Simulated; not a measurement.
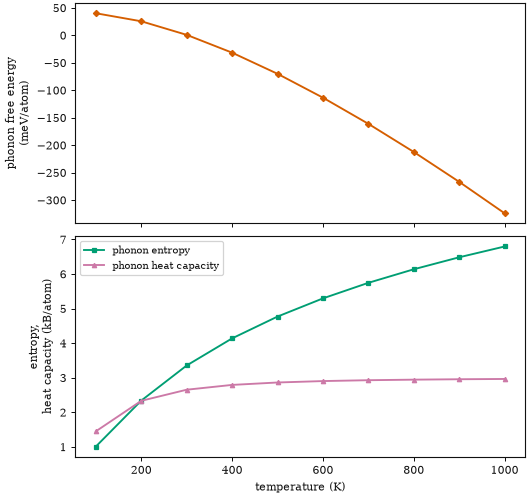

The picture above shows the phonon free energy, phonon entropy and phonon heat capacity against temperature for La₂O₃, space group P6/mmm (No. 191).

Cell as given: a = 6.302 Å, b = 6.302 Å, c = 3.252 Å, α = 90.00°, β = 90.00°, γ = 120.00°; 5 atoms.

Calculation: plane-wave density functional theory, PAW datasets, Gaussian smearing 0.05 eV: harmonic lattice thermodynamics at fixed volume from displacements in the supercell given; kB is Boltzmann's constant. Level: PBEsol, no spin polarisation.

```
            setting      value
            PAW set     soft_2
        wave cutoff     420 eV
k mesh of unit cell      4×4×9
          supercell  (2, 2, 3)
```

What does the phonon free energy do across the range?

Answer. It falls from 40 meV/atom at temperature 100 K to −324 meV/atom at 1000 K.

How does the phonon entropy vary with temperature?

Answer. It rises from 1.009 kB/atom at temperature 100 K to 6.796 kB/atom at 1000 K.

What does the phonon heat capacity do across the range?

Answer. It rises from 1.449 kB/atom at temperature 100 K to 2.964 kB/atom at 1000 K.

What does the calculation give for the zero point phonon energy?

Answer. 43.4 meV/atom.

Run time: the PBEsol phonon run behind this took 6.9 min of wall time on 4 threads of Intel Xeon Platinum 8259CL (Skylake/Cascade Lake), with a peak memory of 7 GiB. Command: `dft run input.yaml --threads 4 --pin off --max-ram 8192MiB --backend cpu --events-out ev --progress --plain --runs-dir out`. The host was shared with other jobs. The program was a development build.
